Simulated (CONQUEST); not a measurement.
## Single-point calculation at one volume of an equation of state of Cu

System: Cu (I4/mmm, 2 atoms in the cell).
Method: Kohn-Sham DFT of a periodic cell, PBE, PseudoDojo NC PBE, no spin polarisation (CONQUEST 1.3).

The structure derives from a Materials Project entry. It belongs to a series of runs on one base structure; here: volume scaled by 0.96.

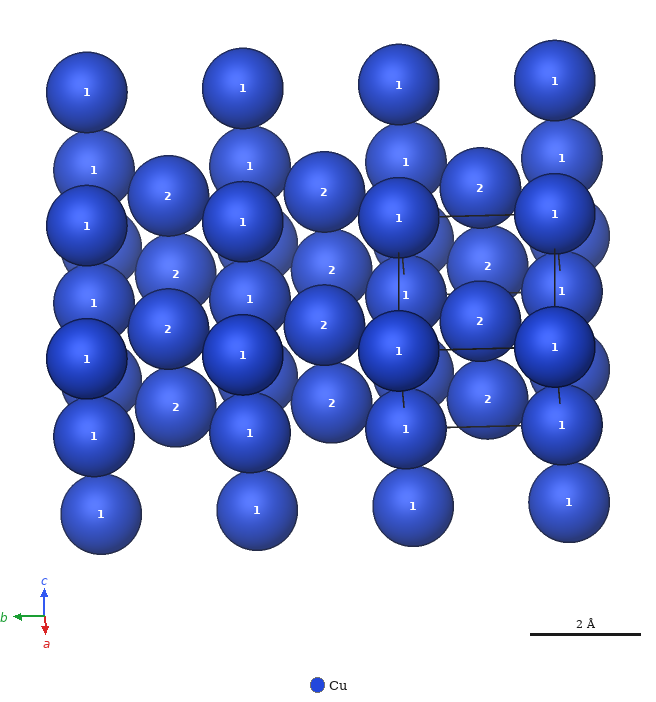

**Figure 1.** The input geometry (spheres-only view of the cell of the calculation, repeated 2 × 3 × 2, seen at an oblique angle; atoms are numbered from 1 in the order of the input).

### Input file
```
IO.Title Cu
IO.Coordinates coords.dat
IO.FractionalAtomicCoords T
IO.Iprint 2
IO.Iprint_init 1
General.NumberOfSpecies 1
General.PseudopotentialType hamann
AtomMove.TypeOfRun static
AtomMove.FullStress T
Grid.PointsAlongX 32
Grid.PointsAlongY 32
Grid.PointsAlongZ 32
DM.SolutionMethod diagon
Diag.MPMesh T
Diag.GammaCentred T
Diag.MPMeshX 7
Diag.MPMeshY 7
Diag.MPMeshZ 7
Diag.kT 0.00183747
minE.SCTolerance 1e-6
SC.MaxIters 100
IO.AtomChargeOutput T
%block ChemicalSpeciesLabel
1 63.550 Cu
%endblock
```

Run on 1 thread of Intel Xeon (Sapphire Rapids), 16 GiB of memory available, shared host.

Launched with:
```bash
Conquest
```

### Log
```
Simulation cell dimensions:     5.1305 a0 x     5.3793 a0 x     5.3793 a0

      Atomic coordinates (a0)
         Atom         X         Y         Z  Species
            1    0.0000    0.0000    0.0000        1
            2    2.5653    2.6896    2.6896        1

         Monkhorst-Pack mesh:   7 x   7 x   7 gamma-centred
        This calculation includes non-local pseudopotentials,
         with a maximum core radius of      7.11619042

    Job title: Cu
    Job to be run: static calculation

    Ground state search:
      Support functions represented with PAO basis
      1:1 PAO to SF mapping
      Non-spin-polarised electrons
      Solving for the K matrix using diagonalisation
      Using Fermi-Dirac smearing

    Integration grid size:     32 x   32 x   32

    Integration grid spacing:  0.160 a0 x 0.168 a0 x 0.168 a0

    Number of species:  1
    --------------------------------------------------------
    |   #  mass (au)  Charge (e)  SF Rad (a0)  NSF  Label  |
    --------------------------------------------------------
    |   1     63.550      19.000        7.396   19  Cu     |
    --------------------------------------------------------
          SCF tolerance:                 0.00000100
          SCF iterations:               100

    The functional used will be GGA PBE96

           radial cut-off to be used is taken to be max PAO cut-off radius for this species:    7.116190

           greatest ang. mom. for making density from PAOs:  2
    Minimum blocs/proc is      512. Maximum blocs/proc is      512
    set_atom_dens: In set_atomic_density, electrons :      38.000000000000
 matrix_size & matrix_size_padH =           38          38

    Screened ion int: energy:    -327.402087558224 Ha

    new_SC_potl: Starting.  Tolerance:  0.10000E-05

    PulayMixSC: Starting Pulay mixing, A_up =  0.500 A_dn =  0.500
    PulayMixSC: Spin non-polarised calculation.
          Harris-Foulkes Energy            :      -379.268049604155863 Ha
          GroundState Energy (E-(1/2)TS)   :      -379.268232310010433 Ha
          Free Energy (E-TS)               :      -379.268415015864946 Ha
          DFT Total Energy                 :      -379.054585982538470 Ha
          Total number of electrons        :        38.000000000001094
    PulayMixSC: Pulay iteration     1 residual:              0.73479E-02
          Harris-Foulkes Energy            :      -379.204292143065516 Ha
          GroundState Energy (E-(1/2)TS)   :      -379.204497982177770 Ha
          Free Energy (E-TS)               :      -379.204703821290025 Ha
          DFT Total Energy                 :      -379.173206585584126 Ha
          Total number of electrons        :        38.000009724525896
    PulayMixSC: Pulay iteration     2 residual:              0.29010E-02
          Harris-Foulkes Energy            :      -379.192487348689781 Ha
          GroundState Energy (E-(1/2)TS)   :      -379.192688575725867 Ha
          Free Energy (E-TS)               :      -379.192889802761897 Ha
          DFT Total Energy                 :      -379.192365261760870 Ha
          Total number of electrons        :        38.000012240255238
    PulayMixSC: Pulay iteration     3 residual:              0.33894E-03
          Harris-Foulkes Energy            :      -379.192410423384672 Ha
          GroundState Energy (E-(1/2)TS)   :      -379.192612785612937 Ha
          Free Energy (E-TS)               :      -379.192815147841145 Ha
          DFT Total Energy                 :      -379.192386586004602 Ha
          Total number of electrons        :        38.000017518877172
    PulayMixSC: Pulay iteration     4 residual:              0.76607E-04
          Harris-Foulkes Energy            :      -379.192401358580071 Ha
          GroundState Energy (E-(1/2)TS)   :      -379.192603595122705 Ha
          Free Energy (E-TS)               :      -379.192805831665339 Ha
          DFT Total Energy                 :      -379.192401336410342 Ha
          Total number of electrons        :        38.000018975621551
    PulayMixSC: Pulay iteration     5 residual:              0.41074E-05
          Harris-Foulkes Energy            :      -379.192401728565642 Ha
          GroundState Energy (E-(1/2)TS)   :      -379.192603896405956 Ha
          Free Energy (E-TS)               :      -379.192806064246270 Ha
          DFT Total Energy                 :      -379.192401726783942 Ha
          Total number of electrons        :        38.000017398255984
    PulayMixSC: Pulay iteration     6 residual:              0.66154E-06
    PulayMixSC: Reached SCF tolerance of  0.66154E-06 after      6 iterations
      | Number of electrons      =        38.000017
      |* band energy as 2Tr[K.H] =       -57.123110507755896 Ha
      |  screened ion-ion energy =      -327.402087558224025 Ha
      |  Ha correction           =         3.748744725580081 Ha
      |  XC correction           =         1.584033694583384 Ha
      | GS Energy as E-(1/2)TS   =      -379.192603896405956 Ha
      | Free Energy as E-TS      =      -379.192806064246270 Ha
      |* Harris-Foulkes energy   =      -379.192401728565642 Ha
      |* DFT total energy        =      -379.192401726783942 Ha
      |  estimated accuracy      =        -0.000000001781700 Ha

    force: Forces on atoms (Ha/a0)
    force:  Atom   X              Y              Z
    force:     1   0.0000000000   0.0000000000   0.0000000000
    force:     2   0.0000000000  -0.0000000000  -0.0000000000

    force: Maximum force :        0.00000000(Ha/a0) on atom         1 in z direction
    force: Force Residual:        0.00000000 Ha/a0
    force: Total stress:        -12.25530347     0.00000000     0.00000000 GPa
                             0.00000000   -16.64764902     0.00000000
                             0.00000000     0.00000000   -16.64764902
    force: Average pressure:     15.18353384 GPa

    force: Finished force
    get_E_and_F: Change in energy during last step of electronic optimisation: -0.36999E-06

    BIBLIOGRAPHY: Please consider citing the following references in the conquest.bib file

    CONQUEST:         Bowler2002pt, Miyazaki2004, Nakata2020
    Basis:            Bowler2019
    DM:               Bowler:2006xr
    Pseudopotentials: Hamann2013, Bowler2019
    XC functional:    Perdew1996
```

### File coords.dat
```
    5.1305439725     0.0000000000     0.0000000000
    0.0000000000     5.3792706612     0.0000000000
    0.0000000000     0.0000000000     5.3792706612
2
  0.0000000000   0.0000000000   0.0000000000 1 T T T
  0.5000000000   0.5000000000   0.5000000000 1 T T T
```

### Key numbers

| quantity | value |
| --- | --- |
| outcome | converged |
| space group (tolerance 0.01 Å) | I4/mmm (139) |
| electrons treated | 38 |
| free energy | −10318.3619 eV |
| Fermi energy | −4.786 eV |
| gap on the k-point mesh | none (metallic) |
| pressure | 15.18 GPa |
| largest force (length of the vector) | under 0.001 eV/Å |
| wall time | 43 s |
| peak memory | 0.57 GiB |

The cell is under a pressure of 15.2 GPa at this level, so it is not at its equilibrium volume.
